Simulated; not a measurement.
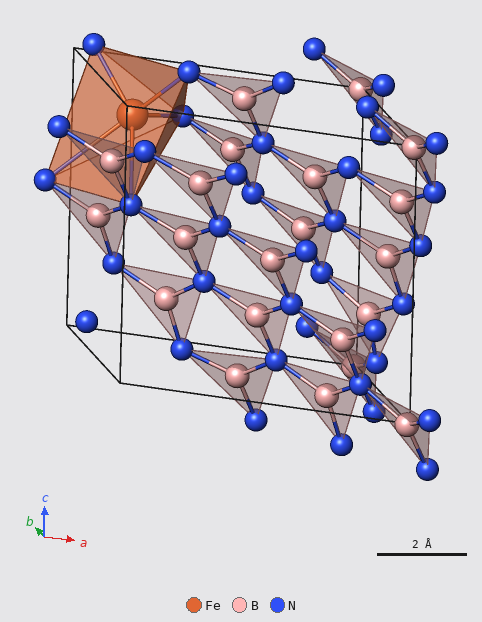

Figure 1. The structure as given in the input (polyhedral view of the cell of the calculation, seen slightly off an axis; polyhedra are completed across the faces of the cell). An atom can appear more than once, as a periodic image.

# Single-point calculation of FeB15N16 (charge −1) (part 1 of 2)

The run: single-point calculation of FeB15N16 (defect cell, 32 atoms in the cell, total charge −1). Method and program: DFT, PBE, dispersion d3bj, plane waves, PAW, spin-polarised.

The structure derives from a Materials Project entry. Some settings of this run were made unusual or wrong on purpose.

**Input**
```yaml
crystal:
  lattice:
    - [-5.0122276274, 2.8938109699, 3.2948837584]
    - [0.0, -5.7876219398, 3.2948837584]
    - [5.0122276274, 2.8938109699, 3.2948837584]
  atoms:
    - { symbol: Fe, position: [0.1398179818, 0.6403500434, 0.8546024647], spin: 2.0 }
    - { symbol: B, position: [0.494556341, 0.4896034418, 0.9967031707] }
    - { symbol: B, position: [0.7611093793, 0.2614317548, 1.0123586519] }
    - { symbol: B, position: [0.9884395456, 0.7438675779, 0.2386455977] }
    - { symbol: B, position: [0.9894220511, 0.9950006972, 0.9968213537] }
    - { symbol: B, position: [0.2434286245, 0.48859291, 0.2384795988] }
    - { symbol: B, position: [0.5154238259, 0.264859128, 0.2655409162] }
    - { symbol: B, position: [0.760559528, 0.7619684476, 0.5096601481] }
    - { symbol: B, position: [0.7646262349, 1.0157805632, 0.2655980736] }
    - { symbol: B, position: [1.0054027317, 0.505671007, 0.4999451593] }
    - { symbol: B, position: [0.2615475251, 0.2607358384, 0.5095203808] }
    - { symbol: B, position: [0.5102608739, 0.7618565416, 0.7582670141] }
    - { symbol: B, position: [0.5171726417, 1.0174696658, 0.5167574728] }
    - { symbol: B, position: [0.7460312493, 0.4993457391, 0.7495818044] }
    - { symbol: B, position: [0.9989901127, 0.2462773046, 0.7495006947] }
    - { symbol: B, position: [0.2615450473, 1.0105534187, 0.7582390324] }
    - { symbol: "N", position: [0.6018707775, 0.1021715822, 0.3524810075] }
    - { symbol: "N", position: [0.8433342407, 0.8453291118, 0.3459328033] }
    - { symbol: "N", position: [0.0764733782, 0.5767652093, 0.3232758971] }
    - { symbol: "N", position: [0.3483766611, 0.1006993679, 0.5960899043] }
    - { symbol: "N", position: [0.3449148139, 0.3435209705, 0.3457916068] }
    - { symbol: "N", position: [0.6004445399, 0.8487181348, 0.5961524272] }
    - { symbol: "N", position: [0.8351861081, 0.5856448209, 0.5855813079] }
    - { symbol: "N", position: [0.080095405, 0.0806676647, 0.8307387812] }
    - { symbol: "N", position: [0.08519593, 0.335290473, 0.5853889574] }
    - { symbol: "N", position: [0.3531997681, 0.8535067584, 0.8365830746] }
    - { symbol: "N", position: [0.5803607421, 0.5804032117, 0.8307471182] }
    - { symbol: "N", position: [0.845879004, 0.100729468, 0.0990739036] }
    - { symbol: "N", position: [0.8296153242, 0.329914581, 0.8308343777] }
    - { symbol: "N", position: [0.0326663664, 0.8105772053, 0.0566332356] }
    - { symbol: "N", position: [0.3099969219, 0.5326756786, 0.0563390596] }
    - { symbol: "N", position: [0.6003672021, 0.3461746011, 0.0990405465] }
  host:
    lattice:
      - [1.2530569068, 0.7234527425, 3.2948837584]
      - [-1.2530569068, 0.7234527425, 3.2948837584]
      - [0.0, -1.446905485, 3.2948837584]
    atoms:
      - { symbol: B, position: [0.9996975441, 0.9996975441, 0.9996975441] }
      - { symbol: "N", position: [0.3327354559, 0.3327354559, 0.3327354559] }
total_charge: -1
basis:
  ecutwfc: 420
  xc_grid: 2
  ecutrho_ratio: 1
kpoints:
  mp_grid: { grid: [2, 2, 2], shift: [0.5, 0.5, 0.5] }
hamiltonian:
  xc: pbe
  dispersion: d3bj
scf:
  occupations: { method: gaussian, width: 0.01 }
  max_iter: 75
output:
  forces: true
  eigenvalues: true
magnetization:
  spin_polarized: true
```

Run as:
```bash
dft run input.yaml --threads 4 --pin off --max-ram 10240MiB --backend cpu --events-out ev --progress --plain --runs-dir out
```

**Log**
```
Warning: basis.ecutrho_ratio = 1 (ecutrho = 420 eV) is below the records' recommended 1680 eV
settings of this run that can trade accuracy for cost: basis.ecutrho_ratio < 4. Do not mix this run's numbers with those of runs without the same settings; the input reference describes each key
Engine: dft, aarch64-unknown-linux-gnu
Pseudopotentials: kind: paw
Pseudopotential: Fe, paw, valence charge 16, recommended cutoff 420 eV (normal), Fe.paw
Pseudopotential: B, paw, valence charge 3, recommended cutoff 420 eV (normal), B.paw
Pseudopotential: N, paw, valence charge 5, recommended cutoff 420 eV (normal), N.paw
Functional definition: PBE
  parameter kappa = 0.804
  parameter beta = 0.06672455060314922
  exchange = pbe_x(kappa = kappa, mu = beta*pi^2/3)
  correlation = pbe_c(beta = beta)
Crystal: 32 atoms, lattice volume = 286.743 Å³
Basis set: ecut = 420 eV, 5603 PW (Γ), exchange–correlation on 72×72×72 points (8 copies of the dense FFT grid, shifted against one another)
Bands: 104, of which v1, the nominal top of the filled ones, is band 71 counted from 1 (70 counted from 0)
Symmetry: 1 space group operations
Space group: P1 (ITA 1), of the structure as read, at distance tolerance 6.6e-5 Å
Magnetic group: BNS 1.1 (UNI 1), of the structure as read, at distance tolerance 6.6e-5 Å
k-points: 4 of 8 (time reversal used)
Non-local potential: Fe, projectors of the file, l = 0: 3, l = 1: 2, l = 2: 3, l = 3: 1
Non-local potential: B, projectors of the file, l = 0: 2, l = 1: 2, l = 2: 1
Non-local potential: N, projectors of the file, l = 0: 2, l = 1: 2, l = 2: 1
PAW form: soft (Blöchl's): semilocal exchange-correlation on the pseudo side does not see the compensation charge
PAW one-centre angular grid: Fe, 590 points (default); XC on 64 Gauss nodes
PAW one-centre angular grid: B, 110 points (default); XC on 64 Gauss nodes
PAW one-centre angular grid: N, 110 points (default); XC on 64 Gauss nodes
Initial density: superposition of atomic densities (chi_scale 0.1, normalization cell, long waves kept (reshape's long-wave potential 0.29 eV rms))
Starting moments: Σ|m| = 2 μB on 1 of 32 sites
Initial wavefunctions: pseudopotential atomic-orbital guess
Functional: x = pbe(κ = 0.804, μ = 0.2195149727645171), c = pbe(β = 0.06672455060314922)
SCF iter   1: F=—  HF=-13013.904541 eV  |F-HF|=—  |Δ(HF+E_count)|=         —  Δρ=9.42e-2 (↑9.42e-2 ↓6.94e-2)  dr2=6.11e1  dr2_m=4.44e0  M=4.000 μB ∫|m|=4.673 μB  β_m=0.30  ethr=3.10e-3  ⟨swp⟩=6.4  Hψ=3757  notcnv=0  defer=120
Mixer restart at iter 1: flushing history
preconditioner: auto → Resta (q_TF=auto, 2.427 Å⁻¹)  ε∞=3.5  [insulator: Δε(μ)=0.013 eV  Ē_g=15.946 eV  σ=0.010 eV  W_gap=0.60  n_scr=74 (ndim 8)  ℏωp=25.4 eV  f_vac=0.010  D(μ)=55.56/eV (n_scr^D=1020)  ε∞_Penn≈3.5]
spin=Collinear: Resta preconditioning applied to the charge; magnetization (m = ρ↑ − ρ↓) channel mixes plain (no charge-response kernel on spin).
SCF iter   2: F=—  HF=-13001.660860 eV  |F-HF|=—  |Δ(HF+E_count)|=    1.22e1  Δρ=5.25e-2 (↑5.25e-2 ↓4.61e-2)  dr2=2.07e1  dr2_m=1.91e0  M=4.000 μB ∫|m|=4.696 μB  β_m=0.49  ethr=3.10e-3  ⟨swp⟩=3.0  Hψ=1656  notcnv=0  defer=196
SCF iter   3: F=—  HF=-12995.580632 eV  |F-HF|=—  |Δ(HF+E_count)|=    6.08e0  Δρ=1.63e-2 (↑1.63e-2 ↓1.51e-2)  dr2=2.27e0  dr2_m=1.01e-1  M=4.000 μB ∫|m|=4.743 μB  β_m=0.59  ethr=3.10e-3  ⟨swp⟩=3.0  Hψ=1598  notcnv=0  defer=203
SCF iter   4: F=—  HF=-12995.193060 eV  |F-HF|=—  |Δ(HF+E_count)|=   3.88e-1  Δρ=9.90e-3 (↑9.90e-3 ↓9.64e-3)  dr2=8.05e-1  dr2_m=3.79e-3  M=4.000 μB ∫|m|=4.784 μB  β_m=0.50  ethr=1.60e-3  ⟨swp⟩=2.9  Hψ=1587  notcnv=0  defer=205
SCF iter   5: F=—  HF=-12995.076723 eV  |F-HF|=—  |Δ(HF+E_count)|=   1.16e-1  Δρ=1.87e-3 (↑1.87e-3 ↓1.82e-3)  dr2=3.75e-2  dr2_m=4.33e-4  M=4.000 μB ∫|m|=4.785 μB  β_m=0.73  ethr=5.67e-4  ⟨swp⟩=2.5  Hψ=1597  notcnv=0  defer=203
SCF iter   6: F=—  HF=-12995.082422 eV  |F-HF|=—  |Δ(HF+E_count)|=         —  Δρ=9.98e-4 (↑9.98e-4 ↓7.62e-4)  dr2=8.53e-3  dr2_m=1.54e-4  M=4.000 μB ∫|m|=4.791 μB  β_m=0.73  ethr=2.64e-5  ⟨swp⟩=2.6  Hψ=1589  notcnv=0  defer=203
Mixer restart at iter 6: flushing history
SCF iter   7: F=—  HF=-12995.085924 eV  |F-HF|=—  |Δ(HF+E_count)|=   3.50e-3  Δρ=9.33e-4 (↑9.33e-4 ↓9.03e-4)  dr2=6.44e-3  dr2_m=4.51e-5  M=4.000 μB ∫|m|=4.791 μB  β_m=0.58  ethr=6.01e-6  ⟨swp⟩=2.6  Hψ=1493  notcnv=0  defer=203
SCF iter   8: F=—  HF=-12995.084780 eV  |F-HF|=—  |Δ(HF+E_count)|=   1.14e-3  Δρ=2.76e-4 (↑2.76e-4 ↓2.11e-4)  dr2=6.24e-4  dr2_m=1.54e-5  M=4.000 μB ∫|m|=4.792 μB  β_m=0.63  ethr=4.53e-6  ⟨swp⟩=2.6  Hψ=1561  notcnv=0  defer=203
SCF iter   9: F=—  HF=-12995.084985 eV  |F-HF|=—  |Δ(HF+E_count)|=   2.05e-4  Δρ=9.32e-5 (↑6.56e-5 ↓9.32e-5)  dr2=5.97e-5  dr2_m=2.08e-6  M=4.000 μB ∫|m|=4.792 μB  β_m=0.71  ethr=4.40e-7  ⟨swp⟩=2.0  Hψ=1366  notcnv=0  defer=203
SCF iter  10: F=—  HF=-12995.086431 eV  |F-HF|=—  |Δ(HF+E_count)|=   1.45e-3  Δρ=4.37e-5 (↑4.19e-5 ↓4.37e-5)  dr2=1.66e-5  dr2_m=3.52e-7  M=4.000 μB ∫|m|=4.791 μB  β_m=0.72  ethr=4.20e-8  ⟨swp⟩=2.2  Hψ=1487  notcnv=0  defer=203
SCF iter  11: F=—  HF=-12995.086439 eV  |F-HF|=—  |Δ(HF+E_count)|=   8.06e-6  Δρ=1.88e-5 (↑1.50e-5 ↓1.88e-5)  dr2=2.09e-6  dr2_m=8.40e-8  M=4.000 μB ∫|m|=4.791 μB  β_m=0.83  ethr=1.17e-8  ⟨swp⟩=2.4  Hψ=1276  notcnv=0  defer=203
SCF iter  12: F=—  HF=-12995.086439 eV  |F-HF|=—  |Δ(HF+E_count)|=   7.45e-8  Δρ=1.09e-5 (↑9.42e-6 ↓1.09e-5)  dr2=9.22e-7  dr2_m=2.43e-8  M=4.000 μB ∫|m|=4.791 μB  β_m=0.76  ethr=1.47e-9  ⟨swp⟩=2.0  Hψ=1368  notcnv=0  defer=203
SCF iter  13: F=—  HF=-12995.086438 eV  |F-HF|=—  |Δ(HF+E_count)|=   2.72e-7  Δρ=3.54e-6 (↑1.77e-6 ↓3.54e-6)  dr2=4.06e-8  dr2_m=7.99e-9  M=4.000 μB ∫|m|=4.791 μB  β_m=0.88  ethr=6.49e-10  ⟨swp⟩=2.0  Hψ=1245  notcnv=0  defer=203
SCF iter  14: F=-12995.086438 eV  HF=-12995.086438 eV  |F-HF|=4.01e-8  |Δ(HF+E_count)|=   3.88e-8  Δρ=3.65e-6 (↑1.53e-6 ↓3.65e-6)  dr2=5.71e-8  dr2_m=4.83e-9  M=4.000 μB ∫|m|=4.791 μB  ethr=2.86e-11  ⟨swp⟩=16.4  Hψ=5599  notcnv=0
WARN: dispersion: an atom stands within reach of a switch of its C6 between two reference coordination numbers of its element: through that C6 alone, e_disp changes by 0.025 eV or more while the distances to its neighbours run over a stretch of 0.05 Å that contains this geometry (sites counted from 0 in the run's list of atoms or, in a supercell that it derives, in that cell's: here a list of 32) — site 0 (Fe): coordination number 5.300 (about 4.77 to 5.83 with every neighbour 0.05 Å farther or nearer), switch near 5.393 between the references 1.648 (weight 1.00) and 9.138 (weight 0.00), e_disp changing by some 0.18 eV. This is how the published method behaves, and the energy and the forces stay consistent. Where you compare this geometry's total energy with another's, compare their components.e_disp too, and, where the geometries are yours to choose, keep both on one side of the switch, which a site's coordination number tells: a relaxation that ends in reach of it can search the other side under relax.adjacent_minimum: search, except where no move that the cell, the constraints and the symmetry allow carries the atom there
SCF 1 converged in 14 iterations: F = -12995.086438 eV  dr2 = 5.71e-8
  greatest PAW one-centre occupation: 1.004 electrons in one spin orbital (limit 2), on the Fe atom at site 0 (counted from 0), in its partial waves of l = 1
```

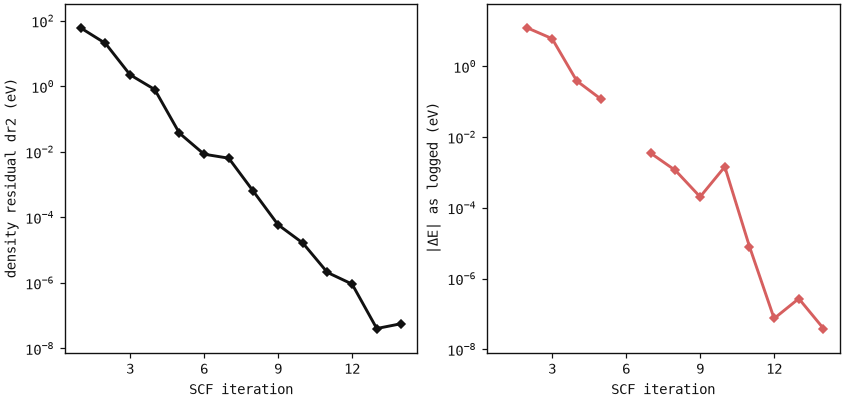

Figure 2. Convergence of the self-consistent field: density residual dr2 and size of the energy change against the SCF iteration. The residual falls almost steadily, with no more than small rises.

```
SCF converged after 14 iterations
Magnetization: 4.0000 μB (73.0000 up, 69.0000 down)
Absolute magnetization: 4.7923 μB (∫|ρ↑−ρ↓|, with the PAW one-centre terms)
Spin contamination: 0.0341 ħ² per cell (⟨S²⟩ above its minimum at these occupations)
Per-site moments (μB) at R_I (Å): [(2.8425091612432136, 0.7830613786307424), (0.0012262477659357796, 0.5751206630102457), (0.0025192186167166367, 0.5885569049574634), (0.003341021003052182, 0.5770061420319208), (0.0012221489373136934, 0.5750833800082643), (0.003333668816570621, 0.577066923728534), (0.0009129826593306065, 0.5955493201350868), (0.003094911277763338, 0.5892073293633243), (0.0009103361393179324, 0.5955704883024677), (-0.009570156346151567, 0.5933371087094638), (0.003097309564838245, 0.5892311885655079), (0.004336078445752599, 0.5787780962587958), (0.0009805661025850932, 0.5944457838093015), (-0.0010272267068181836, 0.5891843174068844), (-0.001002751303910439, 0.589181065896419), (0.0043349710238218195, 0.5787820068276566), (0.0012766060674724378, 0.5944457838093015), (0.005461991446299399, 0.5892073293633243), (0.0023144411342929747, 0.5933371087094638), (0.005346390309762333, 0.5893357201077142), (0.005446448708064312, 0.5892311885655079), (0.005343725762113203, 0.5893263592083271), (0.018513720141594227, 0.6012032289419159), (0.01084952466873963, 0.589181065896419), (0.018588491560499024, 0.6011753707163106), (0.08173742855538259, 0.5787780962587958), (0.010802602103343438, 0.5891843174068844), (0.004057130470921205, 0.5885569049574634), (0.019324337000178004, 0.5999543355305829), (0.06508183165636271, 0.5750833800082643), (0.06500446985414574, 0.5751206630102457), (0.004053835849491773, 0.5885768855702558)]
Free energy (F): -12995.086438 eV
Harris-Foulkes:  -12995.086438 eV  (|F-HF|=4.01e-8)
```

Timing: the run behind this (32 atoms in its input) needed 19 s of wall time on 4 threads of Arm Neoverse V1, with a peak memory of 0.84 GiB. The machine was shared, so the time is rough. The program was a development build.
